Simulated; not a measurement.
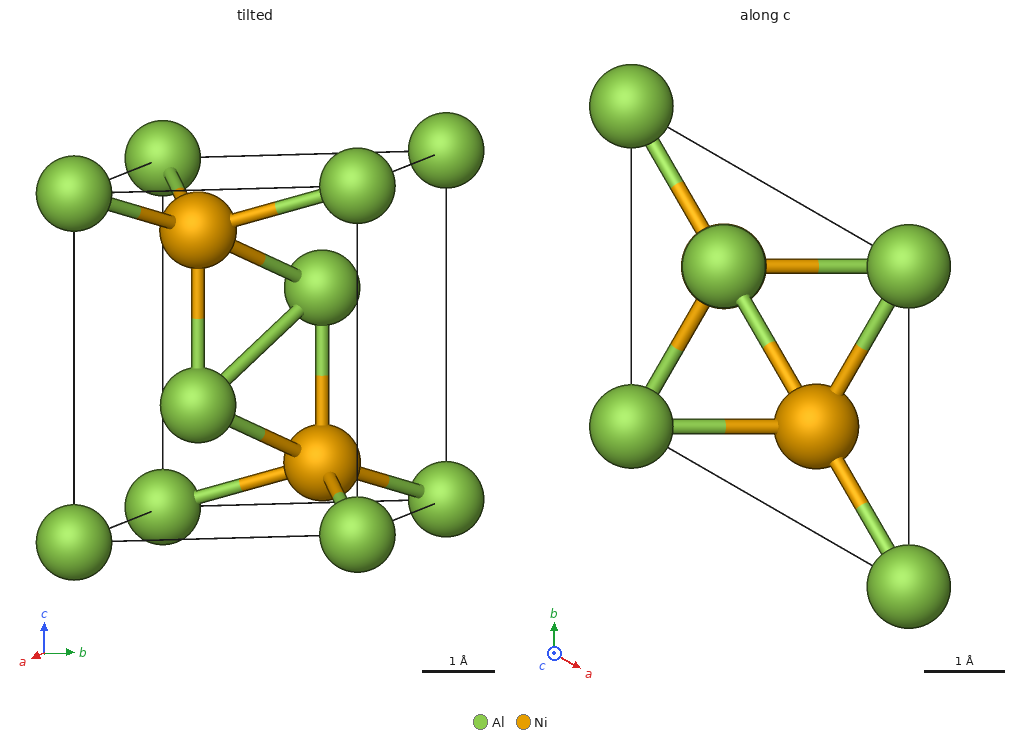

This ball-and-stick model is shown slightly off an axis and along the c axis. The parallelepiped is the conventional unit cell. Cell: a = 4.04 Å, b = 4.04 Å, c = 4.91 Å, α = 90.00°, β = 90.00°, γ = 120.00°.

It goes back to a structure listed in the Materials Project. Earlier steps of the study, as a rule a relaxation of our own, may have changed the cell and positions, so they can lie some per cent off the listed ones. An electronic-structure calculation with the program was run on it.

What structure is drawn here?

Answer. The stoichiometry is Al3Ni2. The symmetry is that of P-3m1 (No. 164), on a primitive hexagonal lattice. Counting shared atoms by their share gives 3 Al, 2 Ni, or 5 atoms. The numbers of neighbours within bonding distance are Al 6 to 8 (mean 7.3) and Ni 11.

Run with DFT PBE, scalar-relativistic, plane waves, PAW and these settings: a basis cut at 420 eV, a 12×12×8 mesh of k-points, Gaussian smearing of 0.1 eV, no spin polarisation (a spin-restricted run, not always the ground state).

Metal or not?

Answer. A metal: bands cross the Fermi level.

How are the electrons shared out in a Bader analysis?

Answer. Al +1.51 to +1.63 e; Ni -2.33 e.

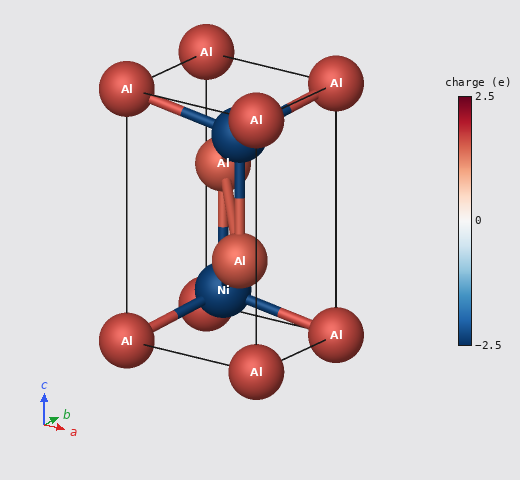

The atoms coloured by those charges. The run's cell of 5 atoms is drawn.

Can this geometry be taken as optimised?

Answer. Yes. All forces vanish to within 0.01 eV/Å. The pressure is 0.0 GPa, close to zero.

The PBE single point behind this (5 atoms in its input) took 1.8 min of wall time on one thread of Arm Neoverse V1, with a peak memory of 0.59 GiB. Launch command: `dft run input.yaml --threads 1 --pin off --max-ram 2560MiB --backend cpu --events-out ev --progress --plain --runs-dir out`. The host was shared with other jobs. The program was a development build.
